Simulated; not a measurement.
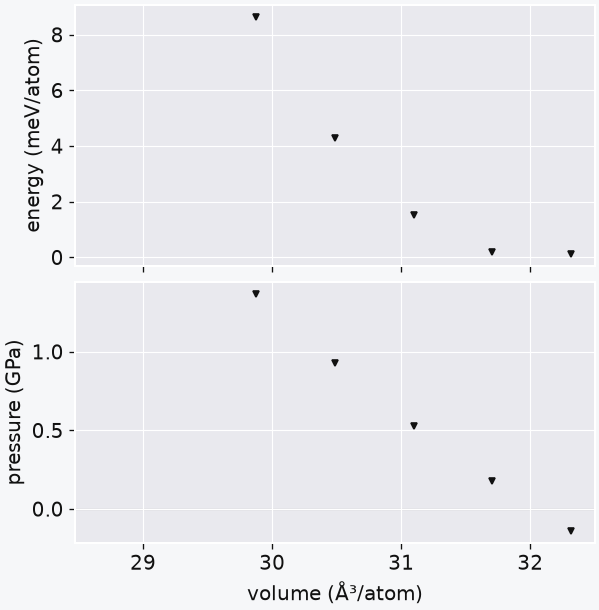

The picture above shows the energy and pressure against volume for RbCl, space group Pm-3m (No. 221).

Cell as given: a = 3.936 Å, b = 3.936 Å, c = 3.936 Å, α = 90.00°, β = 90.00°, γ = 90.00°; 2 atoms.

How it was computed, with an electronic-structure code: all-electron LAPW DFT, no spin polarisation; energies at scaled volumes of the given cell, shape and fractions fixed, counted from the fit's minimum, third-order Birch-Murnaghan fit. Level: PBE.

| setting | value |
| --- | --- |
| k mesh | 7×7×7 |
| occupations | Fermi–Dirac |
| smearing width | 0.05 eV |
| potentials | all electron LAPW, scalar relativistic |
| program settings | basis error eV/atom 0.0005 |

The points at volume 28.66 Å³/atom and 29.27 Å³/atom are left out of the plot. What values does the calculation give there?

| volume (Å³/atom) | energy (meV/atom) | pressure (GPa) |
| --- | --- | --- |
| 28.66 | 22.95 | 2.43 |
| 29.27 | 14.80 | 1.87 |

A run of the PBE equation of state behind this (2 atoms in its input) needed 32 s of wall time on one thread of Arm Neoverse V1. The host was shared, and the program was a development build.
